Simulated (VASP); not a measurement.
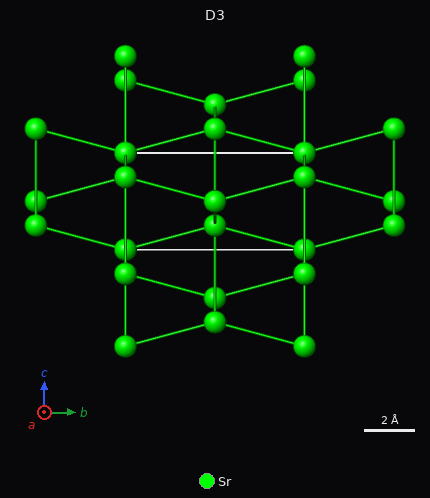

Solid Sr (set up in I4_1/amd), relaxed (cell and atoms) with several dispersion corrections. The picture shows the result with D3. A ball-and-stick model of the conventional cell (2 times the calculation's cell), seen along the a axis. Lengths and directions refer to the drawn axes.

Computed with VASP 6.6.1: PBE, VASP PAW PBE potentials, recommended. Settings: plane-wave cutoff 600 eV; k-point mesh 8 × 8 × 8; occupations fermi-dirac; smearing width 0.05 eV; no spin polarisation.

```csv
dispersion correction,volume (Å³/atom),a (Å),c (Å)
D3,52.713,7.309,3.947
D2,46.065,7.000,3.761
none,55.594,7.453,4.004
TS,41.388,6.654,3.739
D3(BJ),?,?,?
dDsC,52.889,7.329,3.939
rVV10,53.996,7.380,3.965
D4,52.965,7.331,3.942
```

Q: Fill in the missing row.

A: With D3(BJ) the volume falls between D2 (46.065) and D3 (52.713). The calculation gives 51.835 Å³/atom (a = 7.277 Å, c = 3.915 Å). In order of volume: TS < D2 < D3(BJ) < D3 < dDsC < D4 < rVV10 < none; the spread is 34.3 %.

Time and hardware: 8 timed runs behind this (inputs of 2 atoms) took 1.7 to 11 min of wall time each (median 4.1 min), on one MPI rank of Intel Xeon 6975P-C (Granite Rapids). Of these: PBE cell relaxation, 1.7 min; PBE+D2 cell relaxation, 5.6 min. This isn't a like-for-like benchmark. The hosts were shared with other jobs.
